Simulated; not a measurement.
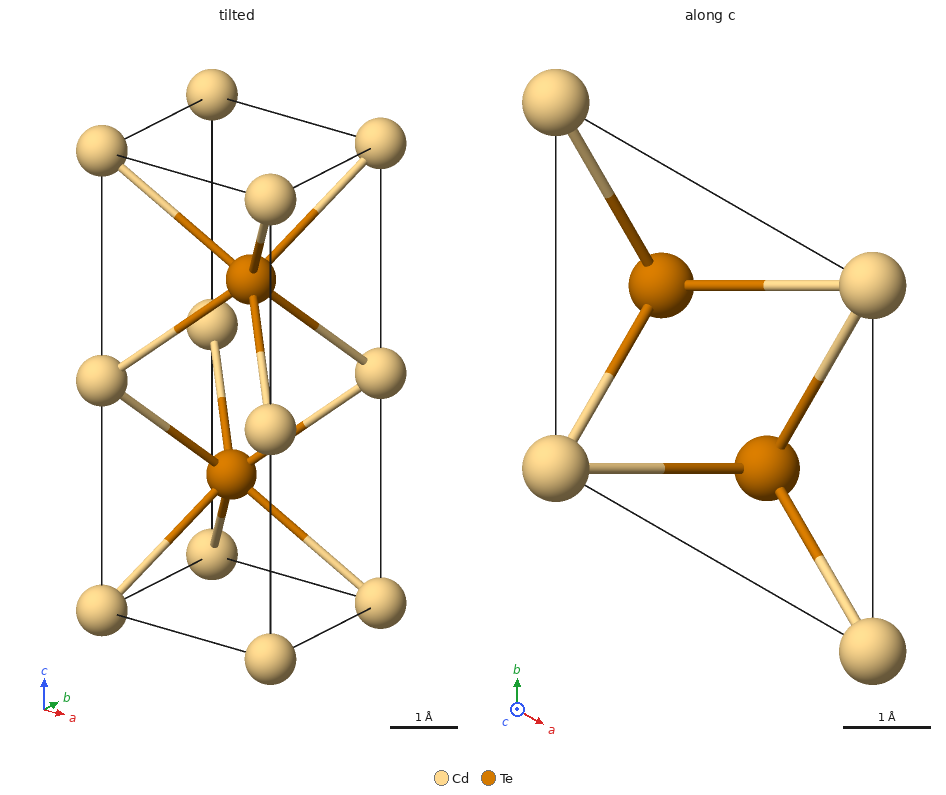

The image is a ball-and-stick drawing of a crystal, viewed slightly off an axis and along the c axis. Thin lines show the conventional unit cell, with boundary atoms drawn in all their periodic places. Cell: a = 4.245 Å, b = 4.245 Å, c = 7.120 Å, α = 90.00°, β = 90.00°, γ = 120.00°.

Describe the arrangement of the atoms.

- The formula is CdTe.
- It is primitive hexagonal, space group P6_3/mmc (No. 194).
- The arrangement is known as nickel arsenide (NiAs) type.
- One cell contains 2 Cd, 2 Te, 4 atoms in all.
- Around each Cd lie six Te in an octahedral arrangement at about 3.0 Å. About every Te there are six Cd in a distorted trigonal prismatic arrangement at about 3.0 Å.
- The bonds build a three-dimensional framework.

The cell started as a structure listed in the Materials Project, with elements exchanged, so it need not be a known form of the compound. The cell was then strained or its atoms displaced on purpose. It was the input of a calculation with the program.

The PBE single point behind this (4 atoms in its input) took 28 s of wall time on one thread (processor not recorded). Command: `dft run input.yaml --threads 1 --pin off --max-ram 1331MiB --backend cpu --events-out ev --progress --plain --runs-dir out`. The program was a development build.
